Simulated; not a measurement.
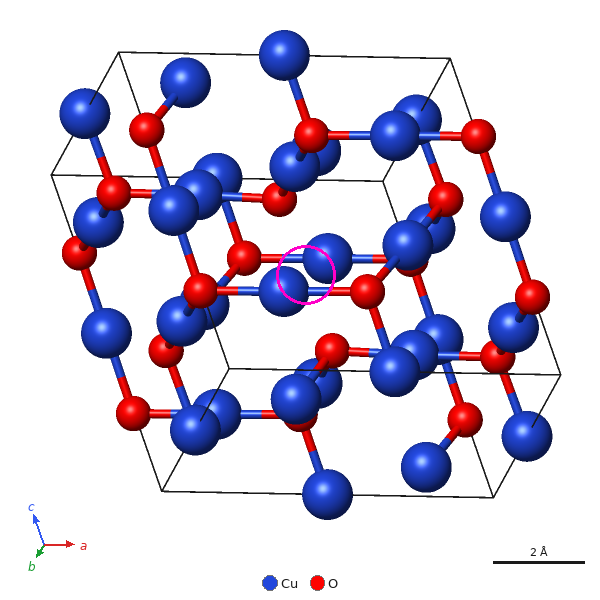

The figure gives a ball-and-stick picture of the atoms, viewed from a general direction. Atoms at the boundary of the supercell (the box) are drawn once for each face, edge or corner they touch. The host is Cu$_{2}$O, in a cell of 24 sites, and the cell is neutral. A ring marks the defect's site.

> What kind of defect was put in?

A copper vacancy. Around the empty site lie two O at about 1.8 Å.

Calculation details: unnamed code, DFT PBE, scalar-relativistic, plane waves, PAW; 420 eV cutoff, Brillouin-zone sampling on a 3×3×3 mesh, Gaussian smearing of 0.02 eV, collinear spins.

> Is the defect magnetic?

No net moment in this solution; with an odd number of electrons that comes from partly filled bands.

The atoms were relaxed in the host's cell with DFT PBE, scalar-relativistic, plane waves, PAW.

Timing: the PBE relaxation behind this (23 atoms in its input) needed 4.4 min (wall time) on 4 threads of Intel Xeon at 2.7 GHz, with a peak memory of 2.3 GiB. The machine was shared, so the time is rough. The program was a development build.
